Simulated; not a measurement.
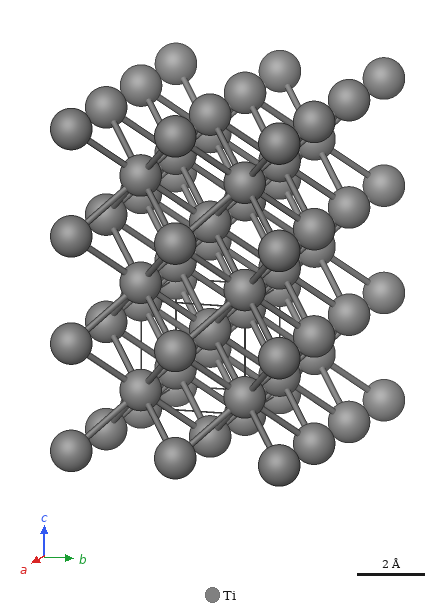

Reference structure: a symmetric starting cell of Ti. The picture is a ball-and-stick view of the conventional cell (2 times the calculation's cell), repeated 3 × 2 × 3 with one cell outlined, seen slightly off an axis. Lengths and directions refer to the drawn axes.

All numbers below come from an electronic-structure code, DFT PBE, scalar-relativistic, plane waves, PAW. Set-up: plane-wave cutoff 420 eV; k-point mesh 15 × 15 × 15; occupations gaussian; smearing width 0.1 eV; no spin polarisation.

Now this is done to it. The cell is strained by −5.3 % along [1 1 1] and +6.7 % across it (volume +7.8 %), the atoms keeping their fractional coordinates. No relaxation follows. The starting cell wasn't computed here and needn't be at equilibrium, so the pressure needn't be due to the change alone.

What is the effect?

The pressure is −8.9 GPa (not all of it need come from the change, since the unchanged cell can be under pressure at this level too). The principal stresses (compression positive) are −7.8 GPa along [1 1 1] and −9.5 GPa across it. All forces vanish by symmetry. Some distances before and after: Ti–Ti 2.842 → 2.692 to 2.997 Å. The space group (tolerance 0.01 Å) goes from Im-3m (No. 229) to R-3m (No. 166).

Drawn alike, the variant:

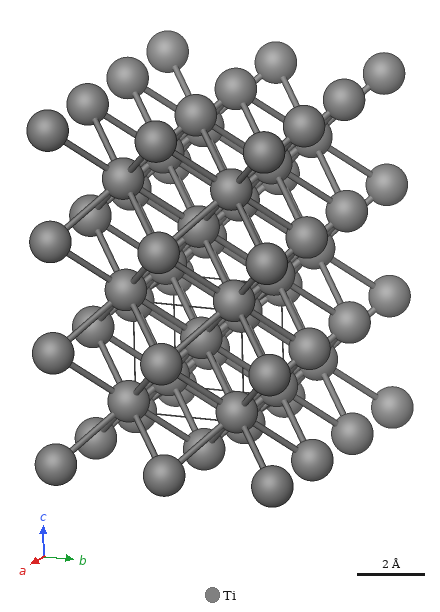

The PBE single point behind this took 4.6 s of wall time on one thread (processor not recorded). The program was a development build.
